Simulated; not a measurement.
**Geometry relaxation of SiO2 (part 3 of 3)**

The same run, continued: SiO2 (slab, 21 atoms in the cell); DFT r2SCAN, scalar-relativistic, plane waves, PAW, no spin polarisation; cutoff 500 eV, 6×5×1 k-mesh, Gaussian smearing of 0.05 eV. The structure derives from an entry of the Crystallography Open Database. It belongs to a series of runs on one base structure; here: (1 0 0) slab, atoms relaxed.

### Trajectory as extended XYZ, continued
```
21
Lattice="4.9207 0.0000 0.0000 0.0000 5.4147 0.0000 0.0000 0.0000 24.7505" Properties=species:S:1:pos:R:3:forces:R:3 step=3 energy=-12453.05921
O     4.2007    4.7617    7.2640   -0.6398   1.2421  -1.6835
Si   -0.0756    3.8075    8.1898    0.0017  -0.6607   2.0962
O     4.1407    2.4662    8.7170    0.2743  -0.3483   0.0742
O     1.0330    4.2400    9.2830    0.3913  -0.1533   0.0089
O     2.1922    1.1584    9.8745   -0.0727  -0.0802   0.0262
Si    3.6449    1.8031   10.1119    0.0756   0.3284  -0.2475
Si    1.1865    0.0108   10.3881   -0.2567  -0.0573  -0.2697
O     4.6498    0.6652   10.6391    0.2532  -0.1924   0.0053
O     3.5788    2.9813   11.2249   -0.0028  -0.0914  -0.1540
O     1.7155    4.7792   11.7624   -0.0162  -0.0009   0.0645
Si    2.6459    3.6098   12.3753   -0.0145   0.0000   0.0000
O     1.7155    2.4403   12.9881   -0.0162   0.0009  -0.0646
O     3.5788    4.2382   13.5256   -0.0028   0.0914   0.1540
O     4.6498    1.1397   14.1114    0.2532   0.1924  -0.0053
Si    1.1865    1.7941   14.3624   -0.2567   0.0573   0.2698
Si    3.6449    0.0018   14.6386    0.0757  -0.3285   0.2477
O     2.1922    0.6465   14.8760   -0.0728   0.0802  -0.0262
O     1.0329    2.9795   15.4675    0.3913   0.1533  -0.0090
O     4.1407    4.7533   16.0335    0.2743   0.3484  -0.0744
Si   -0.0757    3.4120   16.5607    0.0020   0.6611  -2.0964
O     4.2007    2.4578   17.4865   -0.6401  -1.2426   1.6839
21
Lattice="4.9207 0.0000 0.0000 0.0000 5.4147 0.0000 0.0000 0.0000 24.7505" Properties=species:S:1:pos:R:3:forces:R:3 step=6 energy=-12453.35770
O     4.1000    4.9101    7.3477    0.0164  -0.1127   0.1089
Si   -0.1905    3.9235    8.3020    0.0034   0.1414   0.0164
O     4.1887    2.4750    8.7241    0.0076   0.0421  -0.0399
O     1.0614    4.2554    9.2775   -0.0129  -0.0819  -0.0495
O     2.2205    1.1607    9.8787    0.0279  -0.0104   0.0293
Si    3.6707    1.8132   10.1031   -0.0202  -0.0118  -0.0590
Si    1.2108    0.0188   10.3846    0.0022   0.0248  -0.0222
O     4.6794    0.6727   10.6338   -0.0373  -0.0182   0.0265
O     3.5908    2.9949   11.2104    0.0003  -0.0014   0.0223
O     1.7277    4.7769   11.7631    0.0109   0.0643   0.0438
Si    2.6597    3.6098   12.3753    0.0034   0.0000   0.0000
O     1.7277    2.4427   12.9874    0.0109  -0.0643  -0.0438
O     3.5908    4.2246   13.5401    0.0003   0.0013  -0.0223
O     4.6794    1.1322   14.1167   -0.0373   0.0182  -0.0265
Si    1.2108    1.7861   14.3659    0.0022  -0.0248   0.0222
Si    3.6707   -0.0083   14.6474   -0.0202   0.0118   0.0590
O     2.2205    0.6442   14.8718    0.0279   0.0104  -0.0293
O     1.0613    2.9642   15.4730   -0.0129   0.0819   0.0495
O     4.1887    4.7446   16.0264    0.0076  -0.0421   0.0399
Si   -0.1905    3.2960   16.4485    0.0034  -0.1414  -0.0164
O     4.1000    2.3095   17.4028    0.0164   0.1126  -0.1089
21
Lattice="4.9207 0.0000 0.0000 0.0000 5.4147 0.0000 0.0000 0.0000 24.7505" Properties=species:S:1:pos:R:3:forces:R:3 step=9 energy=-12453.38380
O     3.9139    5.0373    7.6885    0.0935  -0.1303   0.0869
Si   -0.2434    3.9824    8.4590   -0.0553   0.0413  -0.0425
O     4.2338    2.4665    8.7353    0.0226   0.0837  -0.0445
O     1.0780    4.2614    9.3497   -0.0451  -0.0022  -0.0473
O     2.2349    1.1848    9.9192   -0.0184  -0.0187   0.0267
Si    3.6970    1.8137   10.1133   -0.0147  -0.0649  -0.0222
Si    1.2362    0.0434   10.4414    0.0208   0.0566   0.0069
O     4.6963    0.6843   10.6910   -0.0034   0.0434   0.0191
O     3.6231    3.0393   11.1833    0.0051  -0.0053   0.0158
O     1.7717    4.8161   11.8219   -0.0066  -0.0421  -0.0010
Si    2.6956    3.6098   12.3752    0.0031   0.0000   0.0000
O     1.7718    2.4034   12.9286   -0.0067   0.0420   0.0011
O     3.6232    4.1803   13.5672    0.0051   0.0054  -0.0158
O     4.6964    1.1206   14.0595   -0.0033  -0.0434  -0.0190
Si    1.2362    1.7615   14.3091    0.0209  -0.0567  -0.0070
Si    3.6971   -0.0088   14.6372   -0.0148   0.0651   0.0222
O     2.2349    0.6201   14.8313   -0.0184   0.0188  -0.0267
O     1.0780    2.9582   15.4009   -0.0451   0.0023   0.0474
O     4.2338    4.7530   16.0152    0.0226  -0.0838   0.0446
Si   -0.2434    3.2372   16.2915   -0.0558  -0.0418   0.0424
O     3.9139    2.1822   17.0620    0.0940   0.1309  -0.0871
21
Lattice="4.9207 0.0000 0.0000 0.0000 5.4147 0.0000 0.0000 0.0000 24.7505" Properties=species:S:1:pos:R:3:forces:R:3 step=11 energy=-12453.38568
O     3.9162    5.0283    7.6804    0.0007  -0.0043   0.0002
Si   -0.2426    3.9790    8.4541    0.0009   0.0000   0.0013
O     4.2338    2.4657    8.7333    0.0013   0.0014   0.0003
O     1.0749    4.2661    9.3447   -0.0039  -0.0047  -0.0043
O     2.2352    1.1836    9.9204    0.0008  -0.0003  -0.0006
Si    3.6969    1.8124   10.1120    0.0058  -0.0017   0.0018
Si    1.2351    0.0441   10.4409   -0.0025   0.0040   0.0037
O     4.6982    0.6891   10.6952    0.0025   0.0011  -0.0030
O     3.6239    3.0367   11.1842   -0.0025   0.0024   0.0037
O     1.7693    4.8106   11.8183   -0.0012  -0.0024  -0.0002
Si    2.6970    3.6098   12.3752   -0.0035   0.0000   0.0000
O     1.7694    2.4089   12.9322   -0.0012   0.0025   0.0001
O     3.6239    4.1829   13.5663   -0.0026  -0.0025  -0.0038
O     4.6982    1.1158   14.0553    0.0024  -0.0011   0.0029
Si    1.2352    1.7608   14.3096   -0.0025  -0.0038  -0.0036
Si    3.6969   -0.0075   14.6385    0.0059   0.0017  -0.0016
O     2.2352    0.6213   14.8301    0.0008   0.0003   0.0005
O     1.0749    2.9535   15.4058   -0.0039   0.0046   0.0041
O     4.2338    4.7539   16.0172    0.0012  -0.0013  -0.0005
Si   -0.2426    3.2406   16.2963    0.0008  -0.0001  -0.0007
O     3.9162    2.1913   17.0702    0.0008   0.0044  -0.0005
```

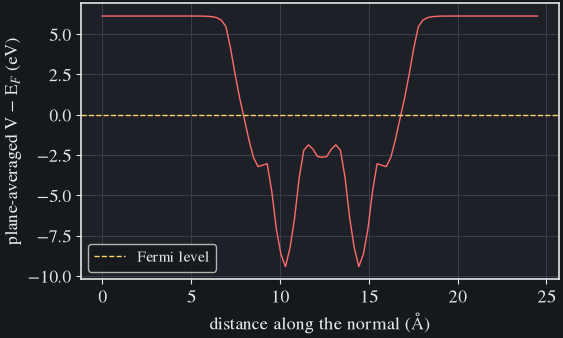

*Plane average of the electrostatic potential energy of an electron across the cell, from the Fermi level.*

The vacuum level lies 6.12 eV above the Fermi level.

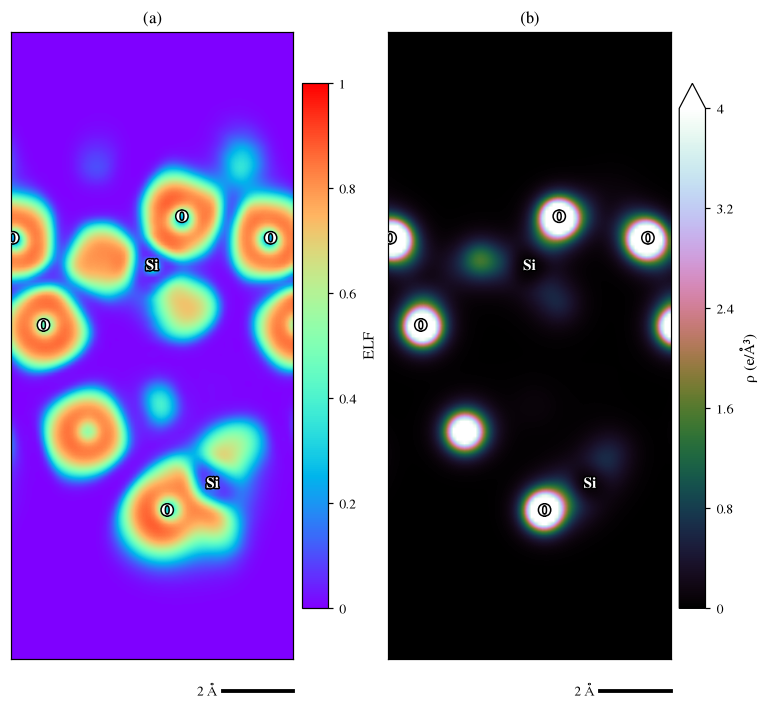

*(a) ELF; (b) valence charge density (pseudo) on the (110) plane of the calculation cell, a cut from vacuum to vacuum.*

Si–O (1.62 Å): the density is about 1.3 e/Å³ at the midpoint; the ELF peaks at about 0.85 between the atoms (a shared but strongly polarised pair). The density dies away to nearly zero in the vacuum. The fields are those of the smooth PAW valence density.

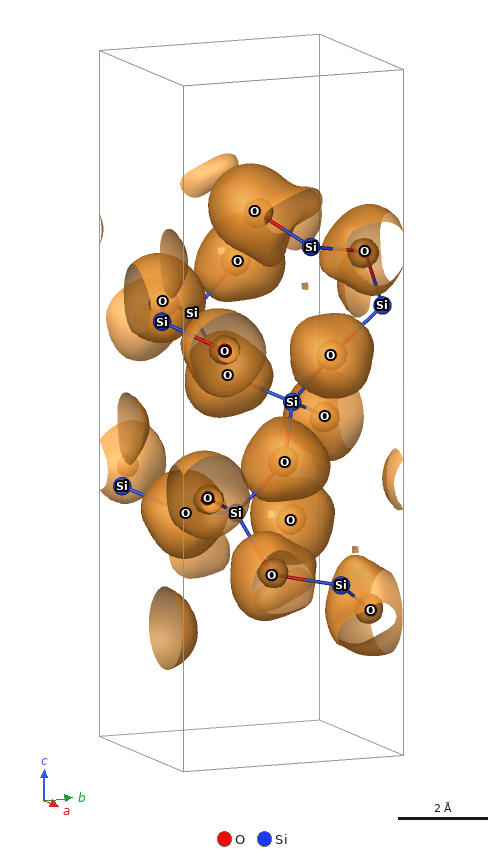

*Isosurface of the ELF at 0.65 (orange), seen slightly off an axis. Core shells and regions of very low density are left out. Sticks mark near contacts.*

Values along some short contacts: Si–O (1.60 Å): the ELF peaks at about 0.85 between the atoms, which marks a polar covalent bond.

This output came from the following input.

### The input
```yaml
crystal:
  lattice:
    - [4.9207348796, 0.0, 0.0]
    - [0.0, 5.4146761696, 0.0]
    - [0.0, 0.0, 24.7505006193]
  atoms:
    - { symbol: O, position: [0.8411971015, 0.8822130097, 0.3030241737] }
    - { symbol: Si, position: [0.0311416348, 0.6666666667, 0.3278224155] }
    - { symbol: O, position: [0.8411971015, 0.4511203237, 0.3526206573] }
    - { symbol: O, position: [0.2213811085, 0.784453657, 0.3741697874] }
    - { symbol: O, position: [0.43742179, 0.215546343, 0.3989680292] }
    - { symbol: Si, position: [0.7344291826, 0.3333333333, 0.4085493163] }
    - { symbol: Si, position: [0.2344291826, 0.0, 0.4192730992] }
    - { symbol: O, position: [0.93742179, 0.1177869903, 0.4288543863] }
    - { symbol: O, position: [0.7213811085, 0.5488796763, 0.4536526281] }
    - { symbol: O, position: [0.3411971015, 0.8822130097, 0.4752017582] }
    - { symbol: Si, position: [0.5311416348, 0.6666666667, 0.5] }
    - { symbol: O, position: [0.3411971015, 0.4511203237, 0.5247982418] }
    - { symbol: O, position: [0.7213811085, 0.784453657, 0.5463473719] }
    - { symbol: O, position: [0.93742179, 0.215546343, 0.5711456137] }
    - { symbol: Si, position: [0.2344291826, 0.3333333333, 0.5807269008] }
    - { symbol: Si, position: [0.7344291826, 0.0, 0.5914506837] }
    - { symbol: O, position: [0.43742179, 0.1177869903, 0.6010319708] }
    - { symbol: O, position: [0.2213811085, 0.5488796763, 0.6258302126] }
    - { symbol: O, position: [0.8411971015, 0.8822130097, 0.6473793427] }
    - { symbol: Si, position: [0.0311416348, 0.6666666667, 0.6721775845] }
    - { symbol: O, position: [0.8411971015, 0.4511203237, 0.6969758263] }
basis:
  ecutwfc: 500
kpoints:
  mp_grid: { grid: [6, 5, 1] }
hamiltonian:
  xc: r2scan
scf:
  occupations: { method: gaussian, width: 0.05 }
output:
  forces: true
  eigenvalues: true
  write_density: true
  write_potential: true
  elf: true
  volumetric_format: npy
relax:
  adjacent_minimum: "off"
  f_tol: 0.02
  max_steps: 60
efield:
  axis: 3
  dipole_correction: true
  ramp_width: 0.04
```

Launched with:
```bash
dft run input.yaml --threads 2 --pin off --max-ram 5120MiB --backend cpu --events-out ev --progress --plain --runs-dir out
```

### Results in brief

| quantity | value |
| --- | --- |
| outcome | converged |
| electrons treated | 112 |
| free energy | −12453.3857 eV |
| vacuum level above the Fermi level, top face | 6.12 eV |
| vacuum level above the Fermi level, bottom face | 6.12 eV |
| Fermi energy | −1.390 eV |
| gap on the k-point mesh | 4.54 eV |
| final volume | 659.46 Å³ |
| vacuum level above the Fermi level (upper face) | 6.12 eV |
| largest force (length of the vector) at the end | 0.007 eV/Å |
| hardware | 2 threads of Intel Xeon (Granite Rapids), 32 GiB of memory available, shared host |
| wall time | 10 min (CPU time 20 min) |
| peak memory | 2.5 GiB |

The program warns: the exchange-correlation potential is rough where the density is thin.
